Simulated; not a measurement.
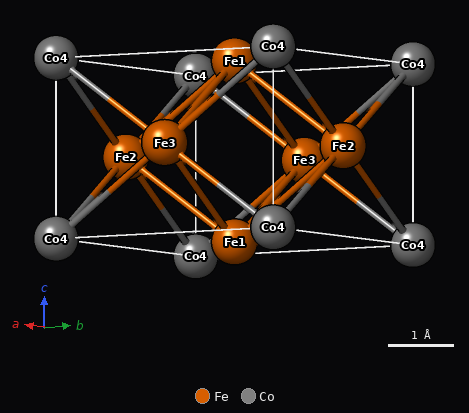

**Figure 1.** The input geometry of run 1 (ball-and-stick view of the cell of the calculation, seen at an oblique angle; atoms are numbered from 1 in the order of the input). An atom can appear more than once, as a periodic image.

## Fe$_{3}$Co: a failed or faulty run and its cure

System: Fe$_{3}$Co (P4/mmm, 4 atoms in the cell).
Method of run 1: DFT PBEsol, scalar-relativistic, plane waves, PAW, spin-polarised.

The structure derives from a Materials Project entry. The run did not end well. Text and figures count atoms from 1; the logs count them from 0 in places.

The input, run 1:
```yaml
crystal:
  lattice:
    - [4.023579445, 0.0, 0.0]
    - [0.0, 4.023579445, 0.0]
    - [0.0, 0.0, 2.82770517]
  atoms:
    - { symbol: Fe, position: [0.5, 0.5, 0.0], spin: 2.6 }
    - { symbol: Fe, position: [0.5, 0.0, 0.5], spin: 2.87 }
    - { symbol: Fe, position: [0.0, 0.5, 0.5], spin: 2.87 }
    - { symbol: Co, position: [0.0, 0.0, 0.0], spin: 1.99 }
basis:
  ecutwfc: 200
kpoints:
  mp_grid: { grid: [10, 10, 14] }
hamiltonian:
  xc: pbesol
scf:
  occupations: { method: gaussian, width: 0.1 }
output:
  forces: true
  stress: true
  eigenvalues: true
  populations: true
magnetization:
  spin_polarized: true
relax:
  adjacent_minimum: "off"
  f_tol: 0.01
  max_steps: 60
  cell: { stress_tol: 0.05 }
```

Launched with:
```bash
dft run input.yaml --threads 1 --pin off --max-ram 2560MiB --backend cpu --events-out ev --progress --plain --runs-dir out
```

Hardware: 1 thread of Intel Xeon (Granite Rapids), 16 GiB of memory available, shared host.

Output, shortened to warnings, some set-up lines, iterations and results (run 1):
```
Warning: basis.ecutwfc = 200 eV is below the records' recommended 420 eV, and the density's cutoff is lower with it unless basis.ecutrho_ratio is high enough to keep the records' density cutoff: compare with a run at a higher cutoff
Error: variable-cell relaxation did not converge after 61 `relax_step` rows, as none of its last 15 fresh-basis SCF(s) at a relaxed cell met both thresholds with a finite energy. The last misses `relax.cell.stress_tol`: largest allowed force component 2.86e-28 eV/Å (`relax.f_tol` 1.00e-2 eV/Å), stress off the target on the free part of the cell 2.14e1 GPa (`relax.cell.stress_tol` 5.00e-2 GPa), …
Basis set: ecut = 200 eV, 299 PW (Γ), exchange–correlation on 40×40×30 points (8 copies of the dense FFT grid, shifted against one another)
Symmetry: 16 space group operations
k-points: 168 of 1400
Initial density: superposition of atomic densities (chi_scale 0.1, normalization cell)
[...]
SCF iter   1: F=—  HF=-18384.056196 eV  |F-HF|=—  |Δ(HF+E_count)|=         —  Δρ=2.14e-1 (↑2.14e-1 ↓1.92e-1)  dr2=3.38e1  dr2_m=4.38e-1  M=9.192 μB ∫|m|=9.379 μB  β_m=0.30  …
SCF iter   2: F=—  HF=-18363.439079 eV  |F-HF|=—  |Δ(HF+E_count)|=    2.06e1  Δρ=7.81e-2 (↑4.09e-2 ↓7.81e-2)  dr2=1.78e0  dr2_m=3.69e-1  M=9.920 μB ∫|m|=10.196 μB  β_m=0.37  …
SCF iter   3: F=—  HF=-18364.856556 eV  |F-HF|=—  |Δ(HF+E_count)|=    1.42e0  Δρ=6.55e-2 (↑6.55e-2 ↓4.74e-2)  dr2=3.24e0  dr2_m=4.88e-1  M=10.087 μB ∫|m|=10.425 μB  β_m=0.68  …
SCF iter   4: F=—  HF=-18368.239042 eV  |F-HF|=—  |Δ(HF+E_count)|=    3.38e0  Δρ=3.77e-2 (↑3.77e-2 ↓1.62e-2)  dr2=7.60e-1  dr2_m=1.58e-1  M=9.753 μB ∫|m|=10.146 μB  β_m=0.73  …
SCF iter   5: F=—  HF=-18368.623818 eV  |F-HF|=—  |Δ(HF+E_count)|=   3.85e-1  Δρ=1.34e-2 (↑9.93e-3 ↓1.34e-2)  dr2=1.99e-2  dr2_m=4.40e-2  M=9.632 μB ∫|m|=10.096 μB  β_m=0.86  …
[... 720 lines ...]
SCF iter  13: F=—  HF=-18369.396482 eV  |F-HF|=—  |Δ(HF+E_count)|=  4.00e-11  Δρ=1.49e-7 (↑1.08e-7 ↓1.49e-7)  dr2=1.27e-11  dr2_m=2.02e-12  M=9.055 μB ∫|m|=9.469 μB  β_m=0.93 …
SCF iter  14: F=—  HF=-18369.396482 eV  |F-HF|=—  |Δ(HF+E_count)|=  7.28e-12  Δρ=3.70e-8 (↑3.26e-8 ↓3.70e-8)  dr2=1.53e-12  dr2_m=2.82e-14  M=9.055 μB ∫|m|=9.469 μB  β_m=0.88 …
SCF iter  15: F=-18369.396482 eV  HF=-18369.396482 eV  |F-HF|=2.55e-11  |Δ(HF+E_count)|=    0.00e0  Δρ=1.98e-7 (↑6.69e-8 ↓1.98e-7)  dr2=2.86e-11  dr2_m=1.88e-12  M=9.055 μB …
SCF 61 converged in 15 iterations: F = -18369.396482 eV  dr2 = 2.86e-11
relax step  61: F+E_penalty+E_count = -18369.39648181 eV  Δ(F+E_penalty+E_count) = +2.131e0 eV  max|allowed force component| = 2.864e-28 eV/Å  Δτ_max = 0.0000 Å  P = -21.035 …
basis re-selected at this cell: Δ(F+E_penalty+E_count) = +2.131e0 eV, ΔP = -21.035 GPa vs the last step (what re-selecting the basis moved, of the pressure what is left beyond the Pulay correction that the steps carried, after the strain that the cell walked since its last selection, with what the …
Step failed. What follows is not a result of the run: it is the report of the last solve that finished, which converged after 15 SCF iterations.
Magnetization: 9.0549 μB (37.0274 up, 27.9726 down)
Absolute magnetization: 9.4687 μB (∫|ρ↑−ρ↓|, with the PAW one-centre terms)
Spin contamination: 0.1234 ħ² per cell (⟨S²⟩ above its minimum at these occupations)
Per-site moments (μB) at R_I (Å): [(2.4220952837853957, 0.9767332484911248), (2.6798473891127834, 0.9767332484911248), (2.6798473891127803, 0.9767332484911248), (1.3883487656510924, 0.9767332484911248)]
Free energy (F): -18369.396482 eV
Harris-Foulkes:  -18369.396482 eV  (|F-HF|=2.55e-11)
Internal energy: -18369.381115 eV  (E = F + TS)
E sigma→0 (E₀):  -18369.388798 eV
Entropy (-TS):   -0.015367 eV (-3.842 meV/atom)
Fermi energy:    20.172402 eV
--- Per-component energies (eV) ---
  E_band       = -836.040593
  E_kinetic    = 1641.035251
  E_local      = -8630.654229  (includes V_loc(G=0)·N_el)
  E_nonlocal   = 1261.480669
  E_hartree    = 3656.572607
  E_xc         = -520.699611
  E_vxc        = -674.099089  (∫ρ·V_xc dr)
  E_paw        = -5652.223500  (= ΣΔE_a)
  E_vpaw       = -1746.995007  (= ΣTr[D̂ρ^β])
  E_aug_tail   = 0.046393  (compensation charges beyond the density's cutoff)
  E_ewald      = -10125.664719
  E_core_change = 0.726024  (= ΣΔE_core)
  E_smearing   = -0.015367  (= −TS)
  E_closure    = -0.000000  (closes the sum)
  Σ components = -18369.396482   (vs F -18369.396482, Δ=0.00e0)
--- Forces (eV/Å), atoms counted from 1 ---
  atom   1  Fe     0.00000000     0.00000000     0.00000000
  atom   2  Fe     0.00000000     0.00000000     0.00000000
  atom   3  Fe     0.00000000     0.00000000     0.00000000
  atom   4  Co    -0.00000000     0.00000000    -0.00000000
  max |Σ_I F_I| component: 1.03e-27 eV/Å
--- Stress (GPa, compression-positive) ---
      -21.388246       0.000000      -0.000000
        0.000000     -21.388246      -0.000000
       -0.000000      -0.000000     -20.330003
[...]
```

What should be changed in this input?

The run did not converge: “variable-cell relaxation did not converge after 61 `relax_step` rows, as none of its last 15 fresh-basis SCF(s) at a relaxed cell met both thresholds with a finite energy …” Its last values aren't those of a finished run. Warnings of the run: the cutoff is below the recommended one.

A run of the same system that converges differs from this input as follows (lines with − go, lines with + come):
```diff
-  ecutwfc: 200
+  ecutwfc: 420
```

Output, shortened to warnings, some set-up lines, iterations and results (run 2):
```
Basis set: ecut = 420 eV, 913 PW (Γ), exchange–correlation on 54×54×40 points (8 copies of the dense FFT grid, shifted against one another)
Symmetry: 16 space group operations
k-points: 168 of 1400
Initial density: superposition of atomic densities (chi_scale 0.1, normalization cell)
[...]
SCF iter   1: F=—  HF=-18439.572035 eV  |F-HF|=—  |Δ(HF+E_count)|=         —  Δρ=9.00e-2 (↑5.67e-2 ↓9.00e-2)  dr2=5.71e0  dr2_m=3.16e-1  M=9.397 μB ∫|m|=9.553 μB  β_m=0.30  …
SCF iter   2: F=—  HF=-18437.702616 eV  |F-HF|=—  |Δ(HF+E_count)|=    1.87e0  Δρ=4.46e-2 (↑1.36e-2 ↓4.46e-2)  dr2=6.93e-1  dr2_m=2.40e-1  M=9.470 μB ∫|m|=9.698 μB  β_m=0.38  …
SCF iter   3: F=—  HF=-18438.536775 eV  |F-HF|=—  |Δ(HF+E_count)|=   8.34e-1  Δρ=1.64e-2 (↑1.64e-2 ↓1.62e-2)  dr2=3.03e-2  dr2_m=9.18e-2  M=9.430 μB ∫|m|=9.756 μB  β_m=0.60  …
SCF iter   4: F=—  HF=-18439.437530 eV  |F-HF|=—  |Δ(HF+E_count)|=         —  Δρ=1.39e-2 (↑1.11e-2 ↓1.39e-2)  dr2=1.48e-1  dr2_m=1.08e-2  M=9.290 μB ∫|m|=9.715 μB  β_m=0.60  …
SCF iter   5: F=—  HF=-18439.561442 eV  |F-HF|=—  |Δ(HF+E_count)|=   1.24e-1  Δρ=6.72e-3 (↑6.72e-3 ↓3.93e-3)  dr2=2.39e-2  dr2_m=1.93e-3  M=9.261 μB ∫|m|=9.710 μB  β_m=0.58  …
[... 59 lines ...]
SCF iter  11: F=—  HF=-18439.626299 eV  |F-HF|=—  |Δ(HF+E_count)|=  9.82e-11  Δρ=1.03e-7 (↑1.03e-7 ↓7.05e-8)  dr2=7.48e-12  dr2_m=7.38e-13  M=9.006 μB ∫|m|=9.429 μB  β_m=0.94 …
SCF iter  12: F=—  HF=-18439.626299 eV  |F-HF|=—  |Δ(HF+E_count)|=  1.09e-11  Δρ=3.41e-8 (↑3.41e-8 ↓2.86e-8)  dr2=1.13e-12  dr2_m=4.46e-14  M=9.006 μB ∫|m|=9.429 μB  β_m=0.97 …
SCF iter  13: F=-18439.626299 eV  HF=-18439.626299 eV  |F-HF|=1.09e-11  |Δ(HF+E_count)|=    0.00e0  Δρ=1.10e-7 (↑4.74e-8 ↓1.10e-7)  dr2=9.79e-12  dr2_m=6.77e-13  M=9.006 μB …
SCF 5 converged in 13 iterations: F = -18439.626299 eV  dr2 = 9.79e-12
relax step   5: F+E_penalty+E_count = -18439.62629918 eV  Δ(F+E_penalty+E_count) = +1.228e-3 eV  max|allowed force component| = 2.524e-29 eV/Å  Δτ_max = 0.0000 Å  P = -0.036 …
basis re-selected at this cell: Δ(F+E_penalty+E_count) = +1.228e-3 eV, ΔP = -0.026 GPa vs the last step (what re-selecting the basis moved, of the pressure what is left beyond the Pulay correction that the steps carried, after the strain that the cell walked since its last selection, with what the …
SCF converged after 13 iterations
Magnetization: 9.0064 μB (37.0032 up, 27.9968 down)
Absolute magnetization: 9.4304 μB (∫|ρ↑−ρ↓|, with the PAW one-centre terms)
Spin contamination: 0.1391 ħ² per cell (⟨S²⟩ above its minimum at these occupations)
Per-site moments (μB) at R_I (Å): [(2.2618251304693855, 1.0006202287804742), (2.547840704975392, 1.0006202287804742), (2.547840704975392, 1.0006202287804742), (1.7920418491288568, 1.0006202287804742)]
Free energy (F): -18439.626299 eV
Harris-Foulkes:  -18439.626299 eV  (|F-HF|=1.09e-11)
Internal energy: -18439.614007 eV  (E = F + TS)
E sigma→0 (E₀):  -18439.620153 eV
Entropy (-TS):   -0.012292 eV (-3.073 meV/atom)
Fermi energy:    19.095608 eV
--- Per-component energies (eV) ---
  E_band       = -852.248645
  E_kinetic    = 1507.323111
  E_local      = -8928.036262  (includes V_loc(G=0)·N_el)
  E_nonlocal   = 1116.378605
  E_hartree    = 3745.994746
  E_xc         = -509.963145
  E_vxc        = -659.941186  (∫ρ·V_xc dr)
  E_paw        = -5488.163602  (= ΣΔE_a)
  E_vpaw       = -1379.965152  (= ΣTr[D̂ρ^β])
  E_aug_tail   = 0.002696  (compensation charges beyond the density's cutoff)
  E_ewald      = -9883.876179
  E_core_change = 0.726024  (= ΣΔE_core)
  E_smearing   = -0.012292  (= −TS)
  E_closure    = 0.000000  (closes the sum)
  Σ components = -18439.626299   (vs F -18439.626299, Δ=0.00e0)
--- Forces (eV/Å), atoms counted from 1 ---
  atom   1  Fe     0.00000000     0.00000000     0.00000000
  atom   2  Fe    -0.00000000     0.00000000     0.00000000
  atom   3  Fe     0.00000000     0.00000000     0.00000000
  atom   4  Co    -0.00000000    -0.00000000     0.00000000
  max |Σ_I F_I| component: 5.52e-29 eV/Å
--- Stress (GPa, compression-positive) ---
       -0.041861      -0.000000       0.000000
       -0.000000      -0.041861       0.000000
        0.000000       0.000000      -0.024122
  P = ⅓ Tr σ = -0.0359 GPa (-0.359 kbar)
--- Relaxed structure (4 steps of the walk, 4 accepted, 1 SCFs on fresh bases) ---
[...]
```

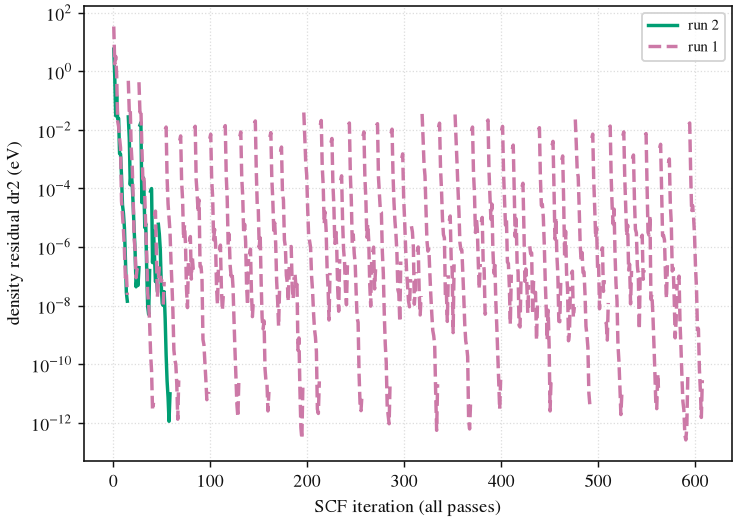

**Figure 2.** Convergence of the two runs: density residual dr2 against the SCF iteration. A break in a curve parts two SCF passes. Run 2 takes 59 iterations in all, and run 1 stops after 608.

The two runs side by side:

| quantity | run 1 | run 2 |
| --- | --- | --- |
| outcome | not converged | converged |
| free energy per atom (eV) | – | −4609.9066 |
| gap on the mesh (eV) | – | 0.00 |
| net moment of the cell (μB) | – | 9.01 |
| absolute moment of the cell (μB) | – | 9.43 |
| pressure (GPa) | – | −0.04 |
| volume per atom (Å³) | – | 10.99 |
| largest force (eV/Å) | – | 0.000 |
| SCF iterations | – | 59 |
| irreducible k-points | – | 168 |
| wall time (shared host) | 12 min | 2.6 min |
